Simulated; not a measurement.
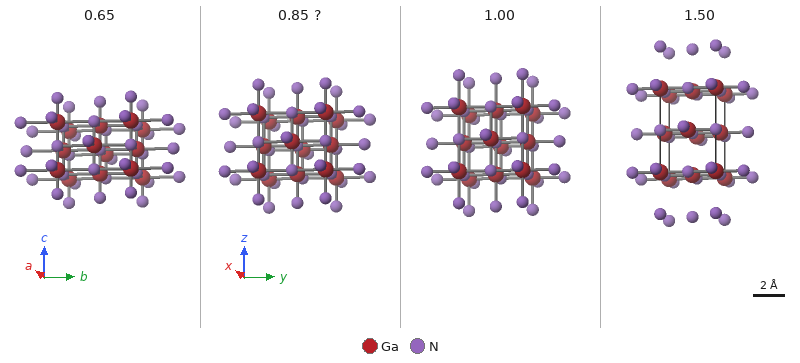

Solid GaN (Fm-3m): the ratio of the cell's length along z to its lengths across, counted as 1 for the reference, is changed at fixed volume (a tetragonal or Bain path), with the atoms kept at their fractional coordinates. x, y and z are the Cartesian axes of the input. Style: ball-and-stick. Shown: the conventional cell (4 times the calculation's cell), along the a axis, with a slight tilt. Lengths and directions refer to the drawn axes.

These are results of DFT PBEsol, scalar-relativistic, plane waves, PAW, not measurements. Settings: plane-wave cutoff 420 eV; k-point mesh 16 × 16 × 16; occupations gaussian; smearing width 0.03 eV; no spin polarisation. Energies (free energies at the smearing named) are counted from the cell as listed in its source, which wasn't relaxed.

```tsv
axial ratio over its reference value	E − E(ref) (meV/atom)
0.650	1069
0.707	573
0.780	245
0.850	?
0.920	22
0.960	5
1.000	0
1.050	7
1.100	26
1.200	93
1.300	199
1.414	368
1.500	535
```

Question: Fill in the missing row.

Answer: A straight line between the two neighbours gives 134 meV/atom. A cubic through the four nearest rows (0.707, 0.780, 0.920, 0.960) gives, with Lagrange weights, (−0.1370)(573) + (0.5986)(245) + (0.9231)(22) + (−0.3847)(5) = 87 meV/atom. The calculation gives 92 meV/atom, so the cubic is 5 meV/atom too low and the straight line 42 meV/atom too high, as the curve bends upwards here.

The whole profile:

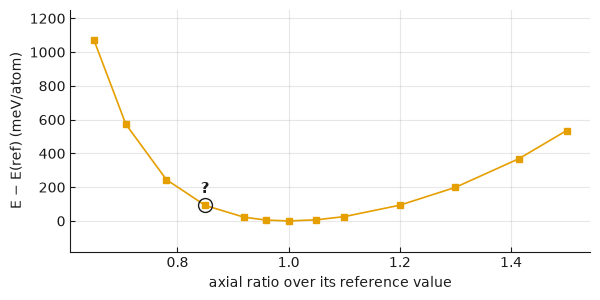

Run times: 13 of the runs behind this (PBEsol single point; inputs of 2 atoms) needed 1.2 to 2.7 s of wall time each (median 2.6 s), on one thread (processor not recorded). Launch command: `dft run input.yaml --threads 1 --pin off --max-ram 1228MiB --backend cpu --events-out ev --progress --plain --runs-dir out`. The program was a development build.
